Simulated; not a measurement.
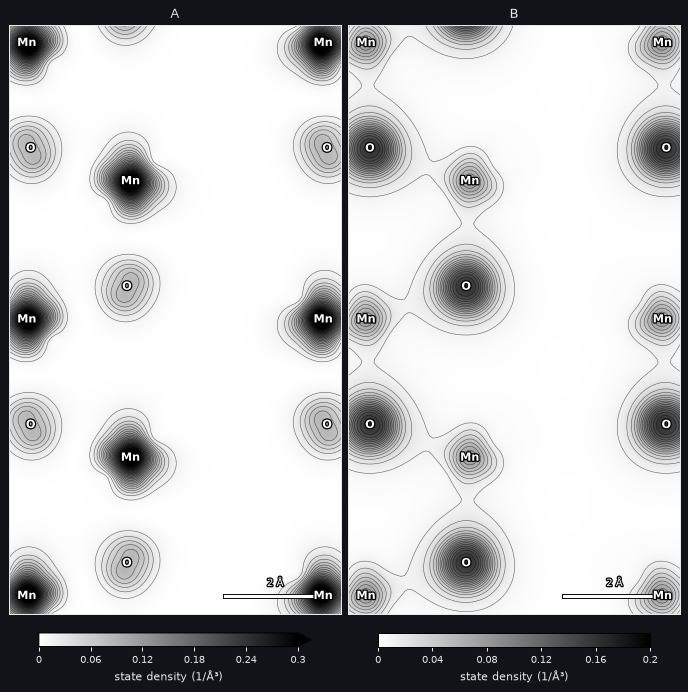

MnO: densities of the states in two energy windows, on the (100) plane of the conventional cell.

Space group Cmc2_1; the calculation finds a residual pressure of about −8 GPa at this fixed cell; spin-polarised. Net moment 0.0 μB in the 8-atom cell of the calculation; not all magnetic orders were tried. The cell comes from a database of computed structures, not from a measurement.

Method: DFT r2SCAN, scalar-relativistic, plane waves, PAW.

In a PAW calculation such maps are meaningful between the atoms, not at the nuclei.

The windows, about the valence-band maximum, are −5.6 to −3.7 eV and −0.6 to 0.0 eV. Which panel shows which?

Answer. Panel A: −0.6 to 0.0 eV, the top of the valence band, mainly Mn 3d (65 %) and O 2p (30 %).
Panel B: −5.6 to −3.7 eV, a separate group of bands, mainly O 2p (70 %) and Mn 3d (25 %).
The characters are Löwdin shares on a minimal set of atomic orbitals.

Cost of the run: 120 s on 2 threads of Arm Neoverse N1, on a shared host, peak memory 0.93 GiB.
